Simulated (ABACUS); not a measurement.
## Energy of GeSe along an even scaling of the cell

System: GeSe (8 atoms in the cell).
Method: Kohn-Sham DFT of a periodic cell, PBE, PseudoDojo NC SR 0.4.1 PBE standard, no spin polarisation (ABACUS 3.10.1).

The 7 runs differ only in the geometry, by an even scaling of the cell at fixed fractional positions. The structure derives from an entry of the Crystallography Open Database.

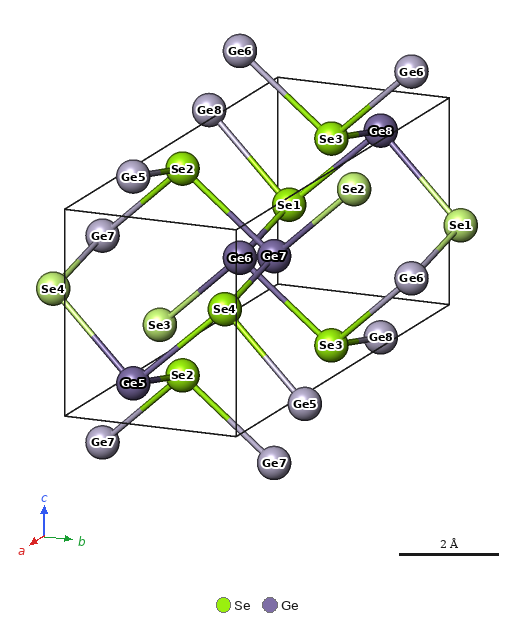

Figure 1. The structure of run 4 (ball-and-stick view of the cell of the calculation, seen slightly off an axis; neighbours outside the cell are drawn fainter; atoms are numbered from 1 in the order of the input).

### The input of run 4
```
INPUT_PARAMETERS
suffix              GeSe
calculation         scf
basis_type          pw
pseudo_dir          ./
symmetry            1
dft_functional      pbe
ecutwfc             87
pseudo_rcut         10
nspin               1
nbands              72
ks_solver           dav
smearing_method     fd
smearing_sigma      0.00367493
scf_thr             1e-08
scf_nmax            100
mixing_type         broyden
mixing_beta         0.7
cal_force           1
cal_stress          1
kpar                4
```

### File STRU of run 4
```
ATOMIC_SPECIES
Se 78.9710 Se.upf
Ge 72.6300 Ge.upf

LATTICE_CONSTANT
1.8897261246

LATTICE_VECTORS
10.7900000000 0.0000000000 0.0000000000
0.0000000000 3.8200000000 0.0000000000
0.0000000000 0.0000000000 4.3800000000

ATOMIC_POSITIONS
Direct

Se
0.0
4
0.1480000000 0.2500000000 0.5030000000 1 1 1
0.6480000000 0.2500000000 0.9970000000 1 1 1
0.3520000000 0.7500000000 0.0030000000 1 1 1
0.8520000000 0.7500000000 0.4970000000 1 1 1

Ge
0.0
4
0.8790000000 0.2500000000 0.1060000000 1 1 1
0.3790000000 0.2500000000 0.3940000000 1 1 1
0.6210000000 0.7500000000 0.6060000000 1 1 1
0.1210000000 0.7500000000 0.8940000000 1 1 1
```

### File KPT of run 4
```
K_POINTS
0
Gamma
3 7 6 0 0 0
```

Command:
```bash
OMP_NUM_THREADS=1 mpirun -np 4 abacus > log
```

Run 3 differs from it as follows:
```diff
-10.7900000000 0.0000000000 0.0000000000
-0.0000000000 3.8200000000 0.0000000000
-0.0000000000 0.0000000000 4.3800000000
+10.7175817106 0.0000000000 0.0000000000
+0.0000000000 3.7943616436 0.0000000000
+0.0000000000 0.0000000000 4.3506031411
```

### Results, with one run withheld

| run | volume per atom (Å³) | free energy per atom, from the lowest run given (meV) | pressure (GPa) | gap on the mesh (eV) |
| --- | --- | --- | --- | --- |
| 1 | 21.213 | 58.32 | 7.93 | 0.49 |
| 2 | 21.664 | 38.43 | 6.20 | 0.54 |
| 3 | 22.115 | ? | ? | ? |
| 4 | 22.567 | 12.06 | 3.24 | 0.63 |
| 5 | 23.018 | 4.74 | 1.97 | 0.67 |
| 6 | 23.469 | 0.83 | 0.82 | 0.71 |
| 7 | 23.921 | 0.00 | −0.23 | 0.75 |

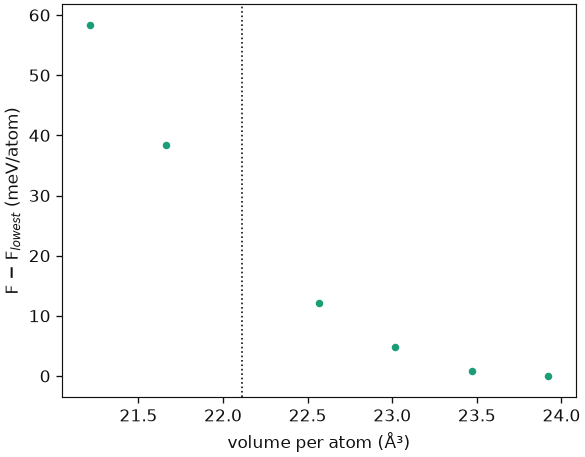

Figure 2. Free energy per atom of the runs given; the dotted line marks run 3.

What should run 3 give?

A cubic polynomial in V^(−2/3) (the Birch–Murnaghan form), fitted to the 6 runs given, misses them by under 0.01 meV per atom. With x = V^(−2/3) − 0.12507 Å⁻², it reads F = 11.234 + 5285.3 x + 6.2108e+05 x² + 7.3267e+05 x³ (meV per atom). At run 3 it gives 23.17 meV per atom, and the run itself gives 23.16. The slope of the fit gives a pressure −dF/dV of 4.66 GPa there, and the run prints 4.64 GPa. The fit has its minimum at 23.823 Å³ per atom, where V d²F/dV² gives 53.3 GPa. Cell shape and fractional positions are held, so this is the stiffness under even scaling; the relaxed bulk modulus wasn't computed and can be far lower in a crystal of layers, chains or molecules like this one. The gap on the mesh goes, without turning, from 0.49 eV in run 1 to 0.75 eV in run 7; run 3 has 0.59 eV. These are gaps of this functional on this mesh, which can miss the band edges; they aren't the measured gap.

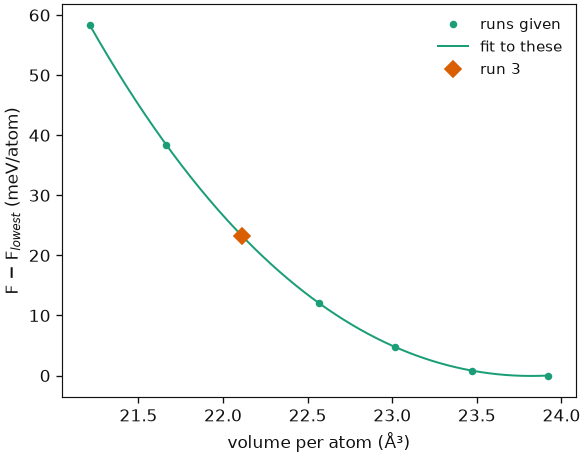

Figure 3. The fit and the withheld run.

### Some lines of the output (run 3)
```
[...]
                             Volume (A^3) = 176.923
 E_Fermi        0.7503625929         10.2092068292
 E_Fermi        0.7581142364         10.3146733499
 E_Fermi        0.7576544218         10.3084172519
 E_Fermi        0.7588501285         10.3246856752
 E_Fermi        0.7589450422         10.3259770425
 E_Fermi        0.7590091004         10.3268485990
 E_Fermi        0.7590098011         10.3268581330
 E_KS(sigma->0) -1684.5771611715     -22919.8481125970
 E_Fermi        0.7590119064         10.3268867773
 final etot is -22919.848142 eV
 EFERMI = 10.326886777 eV
 TOTAL-PRESSURE: 46.449744 KBAR
 !FINAL_ETOT_IS -22919.8481416612266912 eV
```

Time and hardware: 7 timed runs behind this (PBE equation of state; inputs of 8 atoms) needed 2.1 to 2.5 min of wall time each (median 2.3 min), on 4 MPI ranks of Intel Xeon 6975P-C (Granite Rapids). The hosts were shared, so the times are rough.
